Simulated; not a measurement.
**Two runs on FeSi**

System: FeSi (P2₁3, 8 atoms in the cell).
Method of the first run: Kohn-Sham DFT of a periodic cell, PBE, built-in PAW, spin-polarised.

The structure derives from an entry of the Crystallography Open Database. Text and figures count atoms from 1; the logs count them from 0 in places.

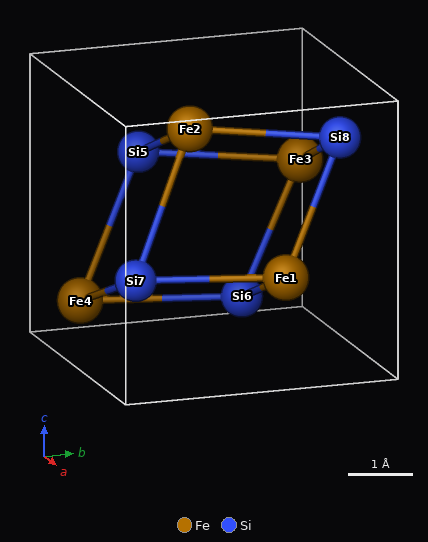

The input geometry (ball-and-stick view of the cell of the calculation, seen slightly off an axis; atoms are numbered from 1 in the order of the input).

## Input file, the first run
```yaml
crystal:
  lattice:
    - [4.5507, 0.0, 0.0]
    - [0.0, 4.5507, 0.0]
    - [0.0, 0.0, 4.5507]
  atoms:
    - { symbol: Fe, position: [0.86348, 0.63652, 0.36348], spin: 3.0 }
    - { symbol: Fe, position: [0.63652, 0.36348, 0.86348], spin: 3.0 }
    - { symbol: Fe, position: [0.36348, 0.86348, 0.63652], spin: 3.0 }
    - { symbol: Fe, position: [0.13652, 0.13652, 0.13652], spin: 3.0 }
    - { symbol: Si, position: [0.1576, 0.3424, 0.6576] }
    - { symbol: Si, position: [0.3424, 0.6576, 0.1576] }
    - { symbol: Si, position: [0.6576, 0.1576, 0.3424] }
    - { symbol: Si, position: [0.8424, 0.8424, 0.8424] }
hamiltonian:
  xc: pbe
  pseudopotentials: { kind: paw }
magnetization:
  spin_polarized: true
kpoints:
  mp_grid: { grid: [6, 6, 6] }
scf:
  occupations: { method: fermi_dirac, width: 0.05 }
output:
  forces: true
  stress: true
  eigenvalues: true
  write_density: true
  write_potential: true
  elf: true
  volumetric_format: npy
```

Command:
```bash
dft run input.yaml --threads 4 --pin off --max-ram 11264MiB --backend cpu --events-out ev --progress --plain --runs-dir out
```

Hardware: 4 threads of Arm Neoverse V2, 24 GiB of memory available, shared host.

## Output, shortened to warnings, some set-up lines, iterations and results (the first run)
```
Basis set: ecut = 420 eV, 1839 PW (Γ), exchange–correlation on 64×64×64 points (8 copies of the dense FFT grid, shifted against one another)
Symmetry: 12 space group operations
k-points: 24 of 216 (time reversal used)
Initial density: superposition of atomic densities (chi_scale 0.1, normalization cell)
[...]
SCF iter   1: F=—  HF=-20468.477418 eV  |F-HF|=—  |Δ(HF+E_count)|=         —  Δρ=1.70e-1 (↑1.70e-1 ↓8.95e-2)  dr2=5.80e0  dr2_m=1.39e1  M=4.205 μB ∫|m|=5.499 μB  β_m=0.30  …
SCF iter   2: F=—  HF=-20465.436646 eV  |F-HF|=—  |Δ(HF+E_count)|=    3.04e0  Δρ=9.04e-2 (↑9.04e-2 ↓8.50e-2)  dr2=9.81e-1  dr2_m=6.43e0  M=4.275 μB ∫|m|=5.572 μB  β_m=0.52  …
SCF iter   3: F=—  HF=-20469.007578 eV  |F-HF|=—  |Δ(HF+E_count)|=    3.57e0  Δρ=4.43e-2 (↑4.43e-2 ↓2.70e-2)  dr2=5.95e-1  dr2_m=9.68e-1  M=3.993 μB ∫|m|=5.108 μB  β_m=0.58  …
SCF iter   4: F=—  HF=-20469.113818 eV  |F-HF|=—  |Δ(HF+E_count)|=   1.06e-1  Δρ=1.37e-2 (↑6.55e-3 ↓1.37e-2)  dr2=5.98e-1  dr2_m=1.57e-2  M=3.787 μB ∫|m|=4.778 μB  β_m=0.75  …
SCF iter   5: F=—  HF=-20468.887641 eV  |F-HF|=—  |Δ(HF+E_count)|=   2.26e-1  Δρ=9.51e-3 (↑9.51e-3 ↓9.33e-3)  dr2=2.49e-1  dr2_m=4.86e-4  M=3.520 μB ∫|m|=4.374 μB  β_m=0.87  …
SCF iter   6: F=—  HF=-20468.972870 eV  |F-HF|=—  |Δ(HF+E_count)|=   8.52e-2  Δρ=5.19e-3 (↑4.77e-3 ↓5.19e-3)  dr2=7.50e-2  dr2_m=9.47e-5  M=3.619 μB ∫|m|=4.492 μB  β_m=0.94  …
SCF iter   7: F=—  HF=-20468.982320 eV  |F-HF|=—  |Δ(HF+E_count)|=   9.45e-3  Δρ=1.47e-3 (↑5.08e-4 ↓1.47e-3)  dr2=2.88e-3  dr2_m=2.43e-4  M=3.696 μB ∫|m|=4.585 μB  β_m=0.97  …
SCF iter   8: F=—  HF=-20468.982768 eV  |F-HF|=—  |Δ(HF+E_count)|=   4.48e-4  Δρ=2.50e-4 (↑2.50e-4 ↓1.06e-4)  dr2=3.62e-5  dr2_m=2.51e-5  M=3.726 μB ∫|m|=4.624 μB  β_m=0.98  …
SCF iter   9: F=—  HF=-20468.982724 eV  |F-HF|=—  |Δ(HF+E_count)|=   4.40e-5  Δρ=6.36e-5 (↑6.36e-5 ↓5.66e-5)  dr2=1.44e-5  dr2_m=2.86e-8  M=3.729 μB ∫|m|=4.630 μB  β_m=0.99  …
SCF iter  10: F=—  HF=-20468.982723 eV  |F-HF|=—  |Δ(HF+E_count)|=   1.12e-6  Δρ=1.15e-5 (↑1.15e-5 ↓3.04e-6)  dr2=1.32e-7  dr2_m=2.21e-8  M=3.728 μB ∫|m|=4.629 μB  β_m=1.00  …
SCF iter  11: F=—  HF=-20468.982723 eV  |F-HF|=—  |Δ(HF+E_count)|=   2.80e-8  Δρ=2.46e-6 (↑1.87e-6 ↓2.46e-6)  dr2=1.08e-9  dr2_m=3.72e-9  M=3.728 μB ∫|m|=4.629 μB  β_m=0.95  …
SCF iter  12: F=-20468.982723 eV  HF=-20468.982723 eV  |F-HF|=1.24e-9  |Δ(HF+E_count)|=  1.67e-10  Δρ=7.03e-7 (↑6.09e-7 ↓7.03e-7)  dr2=1.38e-9  dr2_m=3.07e-12  M=3.728 μB …
SCF 1 converged in 12 iterations: F = -20468.982723 eV  dr2 = 1.38e-9
SCF converged after 12 iterations
Magnetization: 3.7281 μB (41.8641 up, 38.1359 down)
Absolute magnetization: 4.6290 μB (∫|ρ↑−ρ↓|, with the PAW one-centre terms)
Spin contamination: 0.0862 ħ² per cell (⟨S²⟩ above its minimum at these occupations)
Per-site moments (μB) at R_I (Å): [(1.017880996288957, 0.9562849999618926), (1.017880996288957, 0.9562849999618926), (1.0178809962889575, 0.9562849999618926), (1.0178809962889572, 0.9562849999618926), (-0.0493829461768604, 0.9562849999618926), (-0.04938294617686044, 0.9562849999618926), …
Free energy (F): -20468.982723 eV
Harris-Foulkes:  -20468.982723 eV  (|F-HF|=1.24e-9)
Internal energy: -20468.922491 eV  (E = F + TS)
E sigma→0 (E₀):  -20468.952607 eV
Entropy (-TS):   -0.060232 eV (-7.529 meV/atom)
Fermi energy:    15.465493 eV
--- Per-component energies (eV) ---
  E_band       = -890.951629
  E_kinetic    = 1592.697259
  E_local      = -10807.025495  (includes V_loc(G=0)·N_el)
  E_nonlocal   = 958.446068
  E_hartree    = 4684.825332
  E_xc         = -702.771190
  E_vxc        = -808.614003  (∫ρ·V_xc dr)
  E_paw        = -7509.775576  (= ΣΔE_a)
  E_vpaw       = -1196.114526  (= ΣTr[D̂ρ^β])
  E_aug_tail   = 0.003390  (compensation charges beyond the density's cutoff)
  E_ewald      = -8685.322279
  E_smearing   = -0.060232  (= −TS)
  E_closure    = 0.000000  (closes the sum)
  Σ components = -20468.982723   (vs F -20468.982723, Δ=0.00e0)
--- Forces (eV/Å), atoms counted from 1 ---
  atom   1  Fe     0.02348519    -0.02348519     0.02348519
  atom   2  Fe    -0.02348519     0.02348519     0.02348519
  atom   3  Fe     0.02348519     0.02348519    -0.02348519
  atom   4  Fe    -0.02348519    -0.02348519    -0.02348519
  atom   5  Si    -0.05377984     0.05377984    -0.05377984
  atom   6  Si     0.05377984    -0.05377984    -0.05377984
  atom   7  Si    -0.05377984    -0.05377984     0.05377984
  atom   8  Si     0.05377984     0.05377984     0.05377984
  max |Σ_I F_I| component: 1.04e-16 eV/Å
--- Stress (GPa, compression-positive) ---
      -10.432021       0.000000      -0.000000
        0.000000     -10.432021       0.000000
       -0.000000       0.000000     -10.432021
  P = ⅓ Tr σ = -10.4320 GPa (-104.320 kbar)
```

The input of the second run differs as follows (lines with − go, lines with + come):
```diff
-    - { symbol: Fe, position: [0.86348, 0.63652, 0.36348], spin: 3.0 }
-    - { symbol: Fe, position: [0.63652, 0.36348, 0.86348], spin: 3.0 }
-    - { symbol: Fe, position: [0.36348, 0.86348, 0.63652], spin: 3.0 }
-    - { symbol: Fe, position: [0.13652, 0.13652, 0.13652], spin: 3.0 }
-    - { symbol: Si, position: [0.1576, 0.3424, 0.6576] }
-    - { symbol: Si, position: [0.3424, 0.6576, 0.1576] }
-    - { symbol: Si, position: [0.6576, 0.1576, 0.3424] }
-    - { symbol: Si, position: [0.8424, 0.8424, 0.8424] }
+    - { symbol: Fe, position: [0.866672, 0.641957, 0.363744], spin: 3.0 }
+    - { symbol: Fe, position: [0.638896, 0.352937, 0.852462], spin: 3.0 }
+    - { symbol: Fe, position: [0.362681, 0.851481, 0.632745], spin: 3.0 }
+    - { symbol: Fe, position: [0.140916, 0.134029, 0.131888], spin: 3.0 }
+    - { symbol: Si, position: [0.160863, 0.330741, 0.665561] }
+    - { symbol: Si, position: [0.340773, 0.660961, 0.16681] }
+    - { symbol: Si, position: [0.6523, 0.150373, 0.328246] }
+    - { symbol: Si, position: [0.848419, 0.841394, 0.842758] }
-  write_density: true
-  write_potential: true
-  elf: true
-  volumetric_format: npy
```

Predict how the results change.

With the same functional and potentials, the second run lies 15.7 meV per atom higher. The net moment of the cell goes from 3.73 to 3.59 μB. The largest force goes from 0.093 to 1.106 eV/Å. The SCF takes 17 iterations against 12. The irreducible k-points go from 24 to 112. On the same kind of shared host the second run took about 5 times as long.

## Output, shortened to warnings, some set-up lines, iterations and results (the second run)
```
Basis set: ecut = 420 eV, 1839 PW (Γ), exchange–correlation on 64×64×64 points (8 copies of the dense FFT grid, shifted against one another)
Symmetry: 1 space group operations
k-points: 112 of 216 (time reversal used)
Initial density: superposition of atomic densities (chi_scale 0.1, normalization cell)
[...]
SCF iter   1: F=—  HF=-20468.344650 eV  |F-HF|=—  |Δ(HF+E_count)|=         —  Δρ=1.70e-1 (↑1.70e-1 ↓8.98e-2)  dr2=5.83e0  dr2_m=1.40e1  M=4.197 μB ∫|m|=5.485 μB  β_m=0.30  …
SCF iter   2: F=—  HF=-20465.298651 eV  |F-HF|=—  |Δ(HF+E_count)|=    3.05e0  Δρ=9.08e-2 (↑9.08e-2 ↓8.56e-2)  dr2=1.00e0  dr2_m=6.51e0  M=4.258 μB ∫|m|=5.549 μB  β_m=0.52  …
SCF iter   3: F=—  HF=-20468.906351 eV  |F-HF|=—  |Δ(HF+E_count)|=    3.61e0  Δρ=4.52e-2 (↑4.52e-2 ↓2.71e-2)  dr2=6.13e-1  dr2_m=9.96e-1  M=3.954 μB ∫|m|=5.059 μB  β_m=0.58  …
SCF iter   4: F=—  HF=-20468.989759 eV  |F-HF|=—  |Δ(HF+E_count)|=   8.34e-2  Δρ=1.44e-2 (↑6.23e-3 ↓1.44e-2)  dr2=6.07e-1  dr2_m=2.16e-2  M=3.707 μB ∫|m|=4.688 μB  β_m=0.75  …
SCF iter   5: F=—  HF=-20468.747845 eV  |F-HF|=—  |Δ(HF+E_count)|=   2.42e-1  Δρ=1.16e-2 (↑1.16e-2 ↓8.45e-3)  dr2=2.85e-1  dr2_m=3.07e-3  M=3.321 μB ∫|m|=4.150 μB  β_m=0.87  …
[... 8 lines ...]
SCF iter  14: F=—  HF=-20468.856949 eV  |F-HF|=—  |Δ(HF+E_count)|=   5.78e-8  Δρ=1.81e-5 (↑1.81e-5 ↓1.29e-5)  dr2=6.83e-7  dr2_m=1.23e-8  M=3.593 μB ∫|m|=4.465 μB  β_m=0.72  …
SCF iter  15: F=—  HF=-20468.856949 eV  |F-HF|=—  |Δ(HF+E_count)|=   8.55e-8  Δρ=3.27e-6 (↑3.27e-6 ↓2.30e-6)  dr2=1.94e-8  dr2_m=1.11e-9  M=3.593 μB ∫|m|=4.465 μB  β_m=0.68  …
SCF iter  16: F=—  HF=-20468.856949 eV  |F-HF|=—  |Δ(HF+E_count)|=   4.77e-9  Δρ=1.25e-6 (↑1.25e-6 ↓1.22e-6)  dr2=3.93e-9  dr2_m=2.27e-10  M=3.593 μB ∫|m|=4.465 μB  β_m=0.82  …
SCF iter  17: F=-20468.856949 eV  HF=-20468.856949 eV  |F-HF|=5.42e-8  |Δ(HF+E_count)|=   3.17e-9  Δρ=4.63e-6 (↑2.56e-6 ↓4.63e-6)  dr2=5.62e-8  dr2_m=1.13e-9  M=3.593 μB …
SCF 1 converged in 17 iterations: F = -20468.856949 eV  dr2 = 5.62e-8
SCF converged after 17 iterations
Magnetization: 3.5931 μB (41.7966 up, 38.2034 down)
Absolute magnetization: 4.4652 μB (∫|ρ↑−ρ↓|, with the PAW one-centre terms)
Spin contamination: 0.0838 ħ² per cell (⟨S²⟩ above its minimum at these occupations)
Per-site moments (μB) at R_I (Å): [(1.0616399015374551, 0.9643505788387118), (1.0167987296854035, 0.9643949461100206), (1.011276609587667, 0.9458246637027984), (0.8341413683918769, 0.9475231945012699), (-0.04671250296188796, 0.9508058885096717), (-0.04547256702837572, 0.9458246637027984), …
Free energy (F): -20468.856949 eV
Harris-Foulkes:  -20468.856949 eV  (|F-HF|=5.42e-8)
Internal energy: -20468.794682 eV  (E = F + TS)
E sigma→0 (E₀):  -20468.825815 eV
Entropy (-TS):   -0.062267 eV (-7.783 meV/atom)
Fermi energy:    15.446949 eV
--- Per-component energies (eV) ---
  E_band       = -890.935327
  E_kinetic    = 1593.114655
  E_local      = -10809.509424  (includes V_loc(G=0)·N_el)
  E_nonlocal   = 958.379682
  E_hartree    = 4685.975528
  E_xc         = -702.811653
  E_vxc        = -808.669672  (∫ρ·V_xc dr)
  E_paw        = -7509.805963  (= ΣΔE_a)
  E_vpaw       = -1196.211239  (= ΣTr[D̂ρ^β])
  E_aug_tail   = 0.003389  (compensation charges beyond the density's cutoff)
  E_ewald      = -8684.140897
  E_smearing   = -0.062267  (= −TS)
  E_closure    = 0.000000  (closes the sum)
  Σ components = -20468.856949   (vs F -20468.856949, Δ=0.00e0)
--- Forces (eV/Å), atoms counted from 1 ---
  atom   1  Fe    -0.19491336    -0.65472784     0.01854215
  atom   2  Fe    -0.02973499     0.54089033     0.37395848
  atom   3  Fe     0.34201358     0.34541081     0.37887653
  atom   4  Fe    -0.20920078     0.03553063     0.41939605
  atom   5  Si    -0.35725081     0.37793502    -0.65480769
  atom   6  Si     0.42863010    -0.63065987    -0.80081012
  atom   7  Si     0.20021785     0.16976857     0.35776785
  atom   8  Si    -0.17975230    -0.18413476    -0.09295861
  max |Σ_I F_I| component: 3.54e-5 eV/Å
--- Stress (GPa, compression-positive) ---
      -10.277107       0.110604       0.236867
        0.110603     -11.277845       0.118785
        0.236868       0.118786      -9.317177
  P = ⅓ Tr σ = -10.2907 GPa (-102.907 kbar)
```

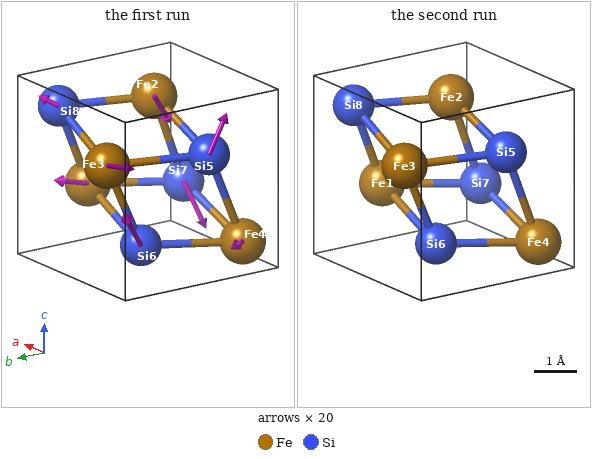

The two input geometries at one scale (ball-and-stick view of the cell of the calculation, seen at an oblique angle). The pink arrows on the first give the shifts of the atoms relative to the cell, with their mean removed, magnified 20 times. The atom that moves furthest is Si7 (0.065 Å). Largest moves by element: Si 0.065 Å, Fe 0.050 Å. (The mean shift of all atoms is removed.) The cell doesn't change. Among the contacts that change: Fe2–Si6 2.318 → 2.419 Å, Fe3–Si6 2.374 → 2.293 Å, Fe1–Si7 2.374 → 2.446 Å, Fe4–Si5 2.374 → 2.305 Å.

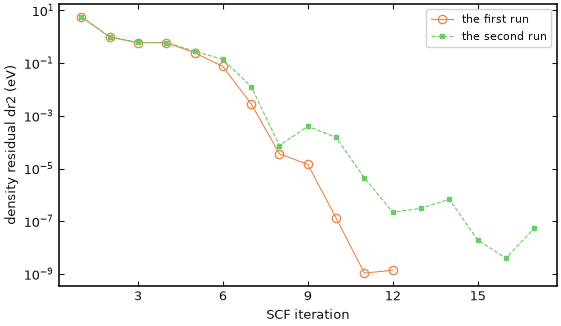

Convergence of the two runs: density residual dr2 against the SCF iteration. The first run takes 12 iterations in all, and the second run takes 17.

## The two runs side by side

| quantity | the first run | the second run |
| --- | --- | --- |
| outcome | converged | converged |
| free energy per atom (eV) | −2558.6228 | −2558.6071 |
| energy per atom, smearing taken to zero (eV) | −2558.6191 | −2558.6032 |
| gap on the mesh (eV) | 0.00 | 0.00 |
| net moment of the cell (μB) | 3.73 | 3.59 |
| absolute moment of the cell (μB) | 4.63 | 4.47 |
| pressure (GPa) | −10.43 | −10.29 |
| largest force (eV/Å) | 0.093 | 1.106 |
| SCF iterations | 12 | 17 |
| irreducible k-points | 24 | 112 |
| plane waves at Γ | 1839 | 1839 |
| wall time (shared host) | 14 s | 70 s |

For the first run: The cell is under a tension of 10.4 GPa at this level, so it is not at its volume of zero pressure. For the second run: The cell is under a tension of 10.3 GPa at this level, so it is not at its volume of zero pressure.
